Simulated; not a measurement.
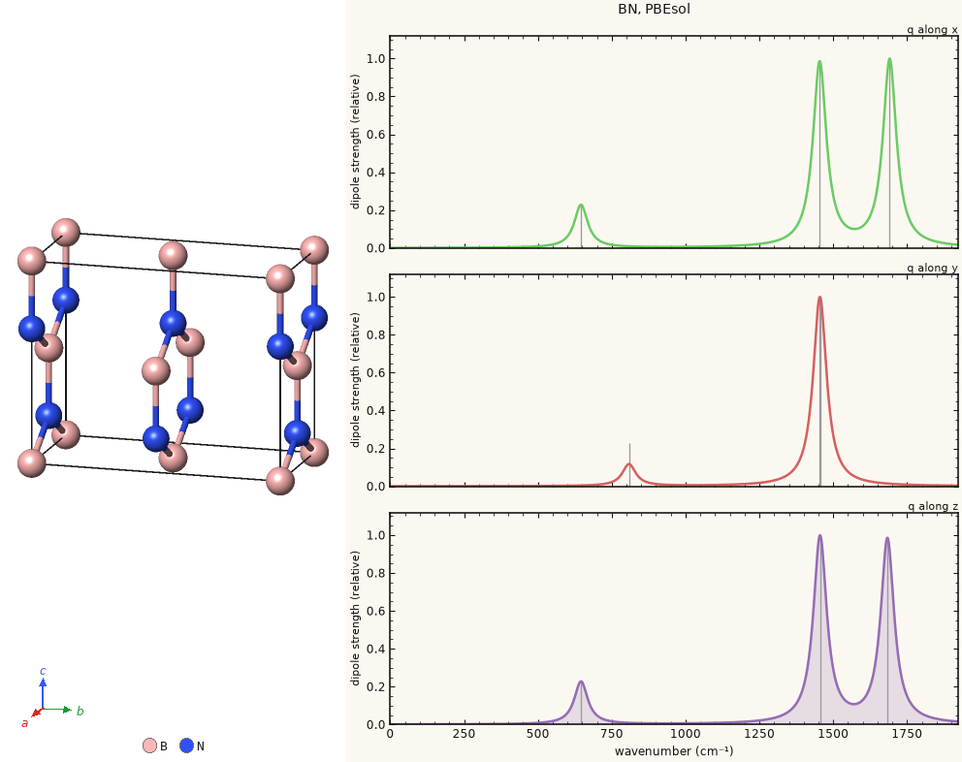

Computed with an electronic-structure code: optical phonons of an insulator on the approach to the zone centre along x, y and z with the field of polar modes, imaginary frequencies are negative; plane waves with PAW datasets. Level: PBEsol, no spin polarisation.

wave cutoff 420 eV; k mesh 14×14×14; occupations fixed; pressure 25 GPa.

Structure:
```yaml
crystal:
  lattice:
    - [0.00000, 2.63166, 2.12182]
    - [1.23734, 0.00000, 2.12182]
    - [1.23734, 2.63166, 0.00000]
  atoms:
    - { symbol: B, position: [0.00064, 0.00064, 0.99936] }
    - { symbol: N, position: [0.66606, 0.66606, 0.33394] }
```

Caption: Polar optical modes, transverse and longitudinal, for each direction of approach to the zone centre for BN, space group Fmm2 (No. 42). Lines are broadened by Lorentzians of 55 cm⁻¹ full width; each panel is scaled to its strongest line. The conventional cell is drawn beside the plot.

Along x the polar lines lie at 645.9, 1454.2, 1691.2 cm⁻¹; along y the polar lines lie at 808.5, 1454.2, 1455.4 cm⁻¹; along z the polar lines lie at 645.9, 1455.4, 1683.5 cm⁻¹ (lines above 2 % of the strongest).

Run time: the PBEsol phonon run behind this needed 5 min of wall time on one thread of Intel Xeon at 2.5 GHz (Skylake/Cascade Lake), with a peak memory of 0.83 GiB. Launch command: `dft run input.yaml --threads 1 --pin off --max-ram 3072MiB --backend cpu --events-out ev --progress --plain --runs-dir out`. The host was shared with other jobs. The program was a development build.
